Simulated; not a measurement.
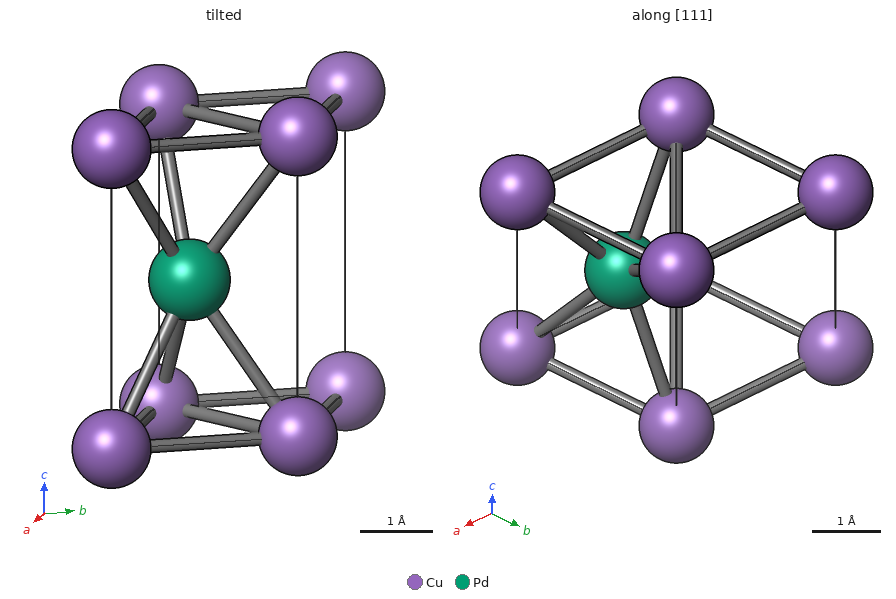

Ball-and-stick model, viewed slightly off an axis and along [111]. The parallelepiped is the conventional unit cell. Cell: a = 2.716 Å, b = 2.716 Å, c = 4.337 Å, α = 90.00°, β = 90.00°, γ = 120.00°.

The structure is one of CuPd. It takes space group P-6m2 (No. 187) on a primitive hexagonal lattice. Atoms per cell: 2 (1 Cu, 1 Pd). Cu is coordinated by six Cu and six Pd in an anticuboctahedral arrangement (about 2.7 Å to Cu, 2.7 Å to Pd). Each Pd has six Cu and six Pd in an anticuboctahedral arrangement (about 2.7 Å to Cu, 2.7 Å to Pd). The bonds build a three-dimensional framework.

The structure was taken from a structure listed in the Materials Project, with elements exchanged, so it need not be a known form of the compound. The geometry comes from a coarse first relaxation with the program, DFT PBE, scalar-relativistic, plane waves, PAW.

Run time: the PBE cell relaxation behind this (2 atoms in its input) took 6.9 s (wall time) on one thread (processor not recorded). The program was a development build.
